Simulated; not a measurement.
System: HfO₂, space group P4_2/nmc (No. 137).

Structure:
```xyz
6
Lattice="3.4426 0.0000 0.0000 0.0000 3.4426 0.0000 0.0000 0.0000 4.8849" Properties=species:S:1:pos:R:3 pbc="T T T"
Hf    1.7213    1.7213    2.4425
Hf    0.0000    0.0000    0.0000
O     0.0000    1.7213    3.5648
O     1.7213    0.0000    3.7626
O     1.7213    0.0000    1.3201
O     0.0000    1.7213    1.1223
```

Computed with an electronic-structure code: optical phonons of an insulator on the approach to the zone centre along x, y and z with the field of polar modes, imaginary frequencies are negative; plane waves with PAW datasets. Level: PBEsol, no spin polarisation.

```
    setting   value
wave cutoff  420 eV
     k mesh   8×8×6
occupations   fixed
   pressure  35 GPa
```

What does the calculation give for the polar optical modes, transverse and longitudinal, for each direction of approach to the zone centre?

Along x the polar lines lie at 277.8, 358.7, 380.5, 469.1, 722.2 cm⁻¹; along y the polar lines lie at 277.8, 358.7, 380.5, 469.1, 722.2 cm⁻¹; along z the polar lines lie at 277.8, 469.1, 694.3 cm⁻¹ (lines above 2 % of the strongest).

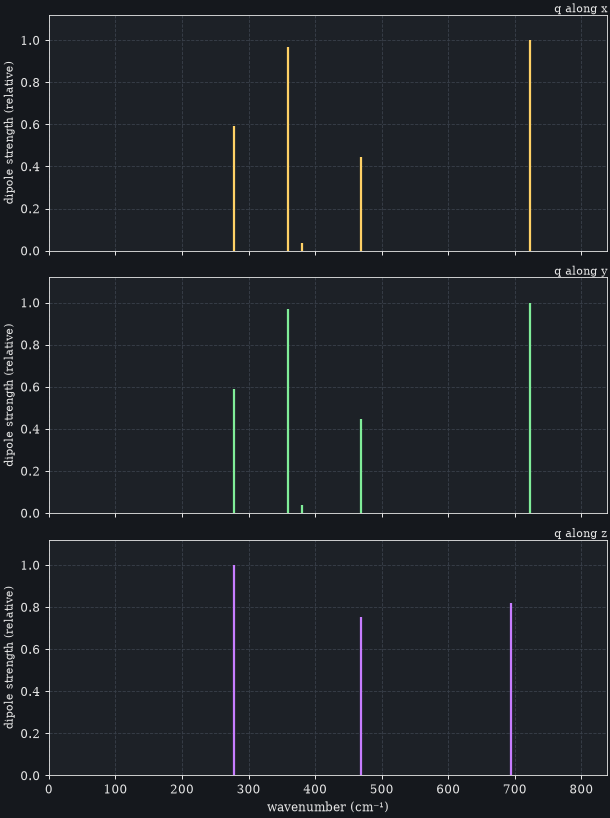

Each panel is scaled to its strongest line.

The PBEsol phonon run behind this took 5.9 min (wall time) on one thread of Intel Xeon 6975P-C (Granite Rapids), with a peak memory of 2.1 GiB. Launch command: `dft run input.yaml --threads 1 --pin off --max-ram 3072MiB --backend cpu --events-out ev --progress --plain --runs-dir out`. The host was shared with other jobs. The program was a development build.
